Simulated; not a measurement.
**Geometry relaxation of In₂S₃ (part 2 of 2)**

Continued. System: In₂S₃ (10 atoms in the cell). Method: DFT r2SCAN, scalar-relativistic, plane waves, PAW, no spin polarisation; cutoff 500 eV, 6×6×6 k-mesh, Gaussian smearing of 0.02 eV. The structure derives from an entry of the Crystallography Open Database.

Geometry of the input (Å; fractional positions):
```
3.2373  1.8690  5.7746
-3.2373  1.8690  5.7746
0.0000  -3.7381  5.7746
In 0.3547  0.3547  0.3547
In 0.1453  0.1453  0.1453
In 0.6453  0.6453  0.6453
In 0.8547  0.8547  0.8547
S  0.5498  0.9502  0.2500
S  0.2500  0.5498  0.9502
S  0.9502  0.2500  0.5498
S  0.4502  0.0498  0.7500
S  0.7500  0.4502  0.0498
S  0.0498  0.7500  0.4502
```

**Output, continued**
```
--- Per-component energies (eV) ---
  E_band       = -156.861061
  E_kinetic    = 1626.051260
  E_local      = -5634.971077  (includes V_loc(G=0)·N_el)
  E_nonlocal   = 1651.476439
  E_hartree    = 2221.709821
  E_xc         = -1353.782706
  E_vxc        = -991.271841  (∫ρ·V_xc dr)
  E_paw        = -20411.048373  (= ΣΔE_a)
  E_vpaw       = -1305.727702  (= ΣTr[D̂ρ^β])
  E_aug_tail   = 0.000038  (compensation charges beyond the density's cutoff)
  E_vtau       = 54.162443  (kinetic-family band-sum trace: ∫τ·v_τ [+ j·A + Jᵃ·Aᵃ] dr)
  E_ewald      = -5992.035097
  E_core_change = 3.203583  (= ΣΔE_core)
  E_smearing   = -0.000000  (= −TS)
  E_closure    = -0.000000  (closes the sum)
  Σ components = -27889.396113   (vs F -27889.396113, Δ=0.00e0)
--- Forces (eV/Å), atoms counted from 1 ---
  atom   1  In     0.00000000     0.00000000    -0.00002640
  atom   2  In     0.00000000    -0.00000000     0.00002640
  atom   3  In    -0.00000000    -0.00000000     0.00002640
  atom   4  In    -0.00000000     0.00000000    -0.00002640
  atom   5  S     -0.00152295     0.00000000     0.00000000
  atom   6  S      0.00076148    -0.00131892    -0.00000000
  atom   7  S      0.00076148     0.00131892     0.00000000
  atom   8  S      0.00152295    -0.00000000    -0.00000000
  atom   9  S     -0.00076148     0.00131892     0.00000000
  atom  10  S     -0.00076148    -0.00131892    -0.00000000
  max |Σ_I F_I| component: 2.55e-17 eV/Å
--- Stress (GPa, compression-positive) ---
        5.897661       0.000000       0.000000
        0.000000       5.897661       0.000000
        0.000000       0.000000       5.883718
  P = ⅓ Tr σ = 5.8930 GPa (58.930 kbar)
--- Band table (eV; the first three rows and the last of 32) ---
  k-point 0: bands = ["-7.4120", "-7.4120", "-7.1218", "-7.1218", "-6.9113", "-6.9113", "-6.9059", "-6.8724", "-6.8724", "-6.8434", "-6.7345", "-6.7345", "-6.7336", "-6.7305", "-6.7305", "-6.7207", "-6.7207", "-6.6815", "-6.6815", "-6.6752", "-6.5891", "-4.6804", "-4.3555", "-4.3555", "-3.5413", "-3.5413", "0.6140", "0.9874", "2.7719", "2.7719", "2.8464", "3.4672", "4.0742", "4.0742", "4.4030", "6.3820", "6.3820", "6.7997", "6.7997", "6.8532", "7.0863", "7.0863", "7.1480", "7.1480", "8.9137", "10.3124", "10.9690", "13.1515", "13.1515", "13.1807", "13.1807", "13.2101", "14.3525", "14.3605"]
  k-point 1: bands = ["-7.4113", "-7.3925", "-7.1378", "-7.1106", "-7.0237", "-6.9142", "-6.8718", "-6.8651", "-6.8398", "-6.8289", "-6.7484", "-6.7440", "-6.7358", "-6.7357", "-6.7252", "-6.7124", "-6.7090", "-6.6938", "-6.6813", "-6.6805", "-6.4691", "-4.6727", "-4.4426", "-4.3577", "-3.6700", "-3.5795", "0.7635", "1.0991", "2.1123", "3.0738", "3.2437", "3.7708", "4.0176", "4.5314", "4.8261", "5.5308", "6.1964", "6.2593", "6.6434", "6.8110", "6.8118", "6.9569", "7.2048", "7.3156", "9.7100", "10.2878", "11.3040", "12.4738", "12.8463", "12.9335", "13.5827", "13.7059", "14.2562", "14.4155"]
  k-point 2: bands = ["-7.3822", "-7.3386", "-7.1889", "-7.1730", "-7.0656", "-6.9494", "-6.8667", "-6.8582", "-6.8117", "-6.8088", "-6.7570", "-6.7551", "-6.7418", "-6.7412", "-6.7223", "-6.7058", "-6.7016", "-6.6969", "-6.6812", "-6.6766", "-6.1315", "-5.0579", "-4.3198", "-4.2818", "-3.9268", "-3.7212", "1.0594", "1.5401", "1.6274", "3.1408", "3.6979", "4.2156", "4.3868", "4.7715", "5.2147", "5.3733", "5.5017", "5.7200", "6.4231", "6.4617", "6.6067", "6.6880", "7.1856", "7.3351", "10.1996", "10.6956", "10.9241", "11.8990", "12.9997", "13.0777", "13.6260", "13.6885", "14.0799", "14.4157"]
  k-point 31: bands = ["-7.2893", "-7.2893", "-7.2893", "-7.2893", "-6.8762", "-6.8762", "-6.8762", "-6.8762", "-6.8498", "-6.8498", "-6.7760", "-6.7760", "-6.7388", "-6.7388", "-6.7388", "-6.7388", "-6.6911", "-6.6911", "-6.6911", "-6.6911", "-5.7572", "-5.7572", "-3.9885", "-3.9885", "-3.9885", "-3.9885", "1.3617", "1.3617", "3.0316", "3.0316", "3.8724", "3.8724", "3.8724", "3.8724", "5.0200", "5.0200", "5.8644", "5.8644", "5.8644", "5.8644", "7.0689", "7.0689", "7.0689", "7.0689", "10.1560", "10.1560", "11.6922", "11.6922", "13.3879", "13.3879", "14.4168", "14.4168", "14.4168", "14.4168"]
--- Relaxed structure (5 steps of the walk, 5 accepted, 1 SCFs on fresh bases) ---
  F+E_penalty+E_count = -27889.39611296 eV   max|allowed force component| = 1.523e-3 eV/Å   (the final SCF, on the basis selected at the relaxed cell)
  cell:  # Å, volume = 209.6415 Å³
    - [3.243351403822539, 1.8725498060055887, 5.753056616745205]
    - [-3.243351403822539, 1.8725498060055887, 5.753056616745205]
    - [1.2520084820654886e-33, -3.7450996122148927, 5.753056616678897]
  atoms:
    - { symbol: In, position: [0.3553723915099541, 0.3553723915099541, 0.3553723915099541] }
    - { symbol: In, position: [0.14462760849004597, 0.14462760849004597, 0.14462760849004594] }
    - { symbol: In, position: [0.644627608490046, 0.644627608490046, 0.644627608490046] }
    - { symbol: In, position: [0.8553723915099541, 0.8553723915099541, 0.8553723915099541] }
    - { symbol: S, position: [0.5495314169439047, 0.9504685830560953, 0.2499999999999999] }
    - { symbol: S, position: [0.25000000000000006, 0.5495314169439047, 0.9504685830560953] }
    - { symbol: S, position: [0.9504685830560953, 0.25, 0.5495314169439047] }
    - { symbol: S, position: [0.45046858305609533, 0.04953141694390489, 0.75] }
    - { symbol: S, position: [0.75, 0.45046858305609533, 0.04953141694390478] }
    - { symbol: S, position: [0.04953141694390467, 0.75, 0.45046858305609516] }
```

**Trajectory as extended XYZ (Å, eV, eV/Å), 6 frames, from step=1 to step=6**
```
10
Lattice="3.2373 1.8690 5.7746 -3.2373 1.8690 5.7746 0.0000 -3.7381 5.7746" Properties=species:S:1:pos:R:3:forces:R:3 step=1 energy=-27889.39469 pressure_GPa=5.96
In    0.0000    0.0000    6.1454    0.0000   0.0000   0.0296
In    0.0000    0.0000    2.5166    0.0000   0.0000  -0.0296
In    0.0000    0.0000   11.1785    0.0000   0.0000  -0.0296
In    0.0000    0.0000   14.8073    0.0000   0.0000   0.0296
S    -1.2961    1.8690   10.1056    0.0154   0.0000   0.0000
S    -0.9706   -2.0570   10.1056   -0.0077   0.0133   0.0000
S     2.2667    0.1880   10.1056   -0.0077  -0.0133   0.0000
S     1.2961   -1.8690    7.2183   -0.0154   0.0000   0.0000
S     0.9706    2.0570    7.2183    0.0077  -0.0133   0.0000
S    -2.2667   -0.1880    7.2183    0.0077   0.0133   0.0000
10
Lattice="3.2469 1.8746 5.7404 -3.2469 1.8746 5.7404 0.0000 -3.7492 5.7404" Properties=species:S:1:pos:R:3:forces:R:3 step=2 energy=-27889.39509 pressure_GPa=5.87
In    0.0000    0.0000    6.1141    0.0000   0.0000   0.0183
In    0.0000    0.0000    2.4965    0.0000   0.0000  -0.0183
In    0.0000    0.0000   11.1070    0.0000   0.0000  -0.0183
In    0.0000    0.0000   14.7247    0.0000   0.0000   0.0183
S    -1.2971    1.8746   10.0457   -0.0226   0.0000   0.0000
S    -0.9749   -2.0606   10.0457    0.0113  -0.0196   0.0000
S     2.2720    0.1860   10.0457    0.0113   0.0196   0.0000
S     1.2971   -1.8746    7.1755    0.0226   0.0000   0.0000
S     0.9749    2.0606    7.1755   -0.0113   0.0196   0.0000
S    -2.2720   -0.1860    7.1755   -0.0113  -0.0196   0.0000
10
Lattice="3.2432 1.8724 5.7537 -3.2432 1.8724 5.7537 0.0000 -3.7449 5.7537" Properties=species:S:1:pos:R:3:forces:R:3 step=3 energy=-27889.39593 pressure_GPa=5.90
In    0.0000    0.0000    6.1290    0.0000   0.0000   0.0175
In    0.0000    0.0000    2.5016    0.0000   0.0000  -0.0175
In    0.0000    0.0000   11.1322    0.0000   0.0000  -0.0175
In    0.0000    0.0000   14.7596    0.0000   0.0000   0.0175
S    -1.2984    1.8724   10.0691   -0.0007   0.0000   0.0000
S    -0.9724   -2.0607   10.0691    0.0004  -0.0006   0.0000
S     2.2708    0.1882   10.0691    0.0004   0.0006   0.0000
S     1.2984   -1.8724    7.1922    0.0007   0.0000   0.0000
S     0.9724    2.0607    7.1922   -0.0004   0.0006   0.0000
S    -2.2708   -0.1882    7.1922   -0.0004  -0.0006   0.0000
10
Lattice="3.2430 1.8724 5.7542 -3.2430 1.8724 5.7542 0.0000 -3.7447 5.7542" Properties=species:S:1:pos:R:3:forces:R:3 step=4 energy=-27889.39603 pressure_GPa=5.89
In    0.0000    0.0000    6.1336    0.0000   0.0000  -0.0063
In    0.0000    0.0000    2.4977    0.0000   0.0000   0.0063
In    0.0000    0.0000   11.1290    0.0000   0.0000   0.0063
In    0.0000    0.0000   14.7649    0.0000   0.0000  -0.0063
S    -1.2985    1.8724   10.0699   -0.0169   0.0000   0.0000
S    -0.9722   -2.0607   10.0699    0.0084  -0.0146   0.0000
S     2.2708    0.1884   10.0699    0.0084   0.0146   0.0000
S     1.2985   -1.8724    7.1928    0.0169   0.0000   0.0000
S     0.9722    2.0607    7.1928   -0.0084   0.0146   0.0000
S    -2.2708   -0.1884    7.1928   -0.0084  -0.0146   0.0000
10
Lattice="3.2434 1.8725 5.7531 -3.2434 1.8725 5.7531 0.0000 -3.7451 5.7531" Properties=species:S:1:pos:R:3:forces:R:3 step=5 energy=-27889.39612 pressure_GPa=5.89
In    0.0000    0.0000    6.1334    0.0000   0.0000   0.0000
In    0.0000    0.0000    2.4962    0.0000   0.0000   0.0000
In    0.0000    0.0000   11.1257    0.0000   0.0000   0.0000
In    0.0000    0.0000   14.7630    0.0000   0.0000   0.0000
S    -1.3004    1.8725   10.0678   -0.0015   0.0000   0.0000
S    -0.9715   -2.0624   10.0678    0.0008  -0.0013   0.0000
S     2.2719    0.1899   10.0678    0.0008   0.0013   0.0000
S     1.3004   -1.8725    7.1913    0.0015   0.0000   0.0000
S     0.9715    2.0624    7.1913   -0.0008   0.0013   0.0000
S    -2.2719   -0.1899    7.1913   -0.0008  -0.0013   0.0000
10
Lattice="3.2434 1.8725 5.7531 -3.2434 1.8725 5.7531 0.0000 -3.7451 5.7531" Properties=species:S:1:pos:R:3:forces:R:3 step=6 energy=-27889.39611 pressure_GPa=5.89
In    0.0000    0.0000    6.1334    0.0000   0.0000   0.0000
In    0.0000    0.0000    2.4962    0.0000   0.0000   0.0000
In    0.0000    0.0000   11.1257    0.0000   0.0000   0.0000
In    0.0000    0.0000   14.7630    0.0000   0.0000   0.0000
S    -1.3004    1.8725   10.0678   -0.0015   0.0000   0.0000
S    -0.9715   -2.0624   10.0678    0.0008  -0.0013   0.0000
S     2.2719    0.1899   10.0678    0.0008   0.0013   0.0000
S     1.3004   -1.8725    7.1913    0.0015   0.0000   0.0000
S     0.9715    2.0624    7.1913   -0.0008   0.0013   0.0000
S    -2.2719   -0.1899    7.1913   -0.0008  -0.0013   0.0000
```

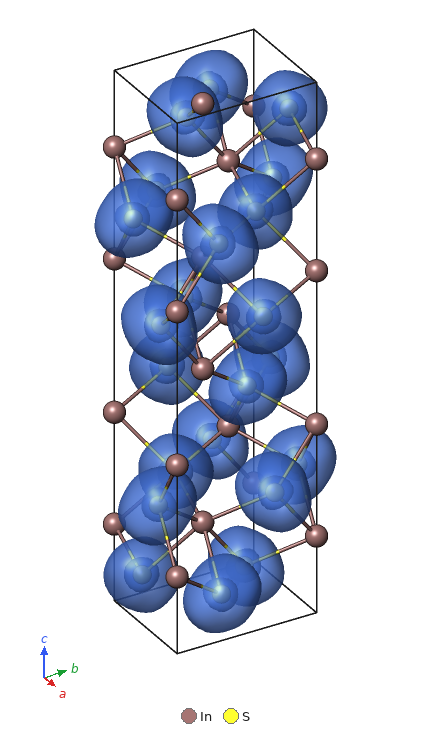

*Isosurface of the ELF at 0.7 (blue), seen slightly off an axis. Core shells and regions of very low density are left out. Sticks mark near contacts. The outline is the cell set on symmetry axes.*

Values along some short contacts: In–S (2.51 Å): the ELF is about 0.45 at the midpoint. In–S (2.66 Å): the ELF peaks at about 0.90 in the valence shell of S, 0.8 Å from its nucleus, and drops to about 0.15 between the two atoms. In a PAW calculation such maps are meaningful between the atoms, not at the nuclei.

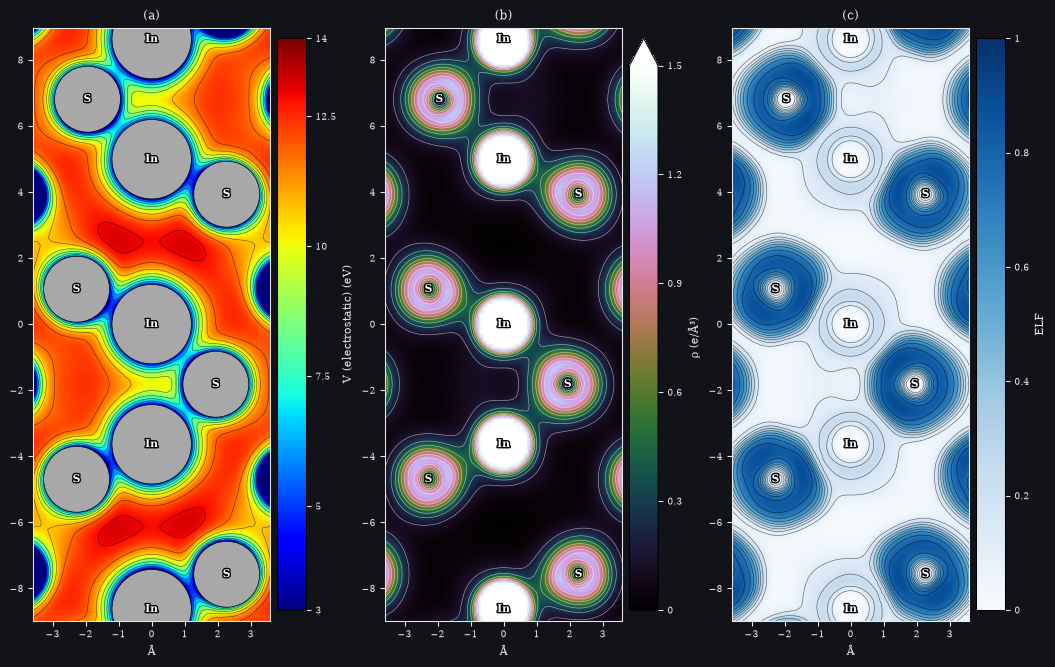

*(a) electrostatic potential energy of an electron; (b) valence electron density; (c) electron localisation function on the (100) plane of the conventional cell. Grey discs, where drawn, cover atomic cores.*

The section cuts through In and S sites. In–S (2.51 Å): ρ is about 0.45 e/Å³ halfway; the ELF is about 0.45 at the midpoint. In–S (2.66 Å): ρ at the midpoint is about 0.34 e/Å³; the ELF peaks at about 0.90 in the valence shell of S, 0.8 Å from its nucleus, and drops to about 0.15 between the two atoms. Away from the nuclei the density in this plane falls to 0.01 e/Å³ at its lowest. Outside the cores the potential energy rises away from the atoms and is highest about 2.0 Å from the nearest atoms; outside the discs it spans about 10 eV, and its zero is arbitrary.

**Key numbers**

| quantity | value |
| --- | --- |
| outcome | converged |
| space group (tolerance 0.01 Å) | R-3c (167) |
| electrons treated | 88 |
| free energy | −27889.3961 eV |
| Fermi energy | 8.163 eV |
| gap on the k-point mesh | 1.50 eV |
| pressure | 5.89 GPa |
| final volume | 209.64 Å³ |
| largest force (length of the vector) at the end | 0.002 eV/Å |
| final cell | a = 6.865 Å, b = 6.865 Å, c = 6.865 Å, α = 56.39°, β = 56.39°, γ = 56.39° |
| wall time | 2.3 min (CPU time 8.9 min) |
| peak memory | 1.8 GiB |

The cell is under a pressure of 5.9 GPa at this level, so it is not at its volume of zero pressure.
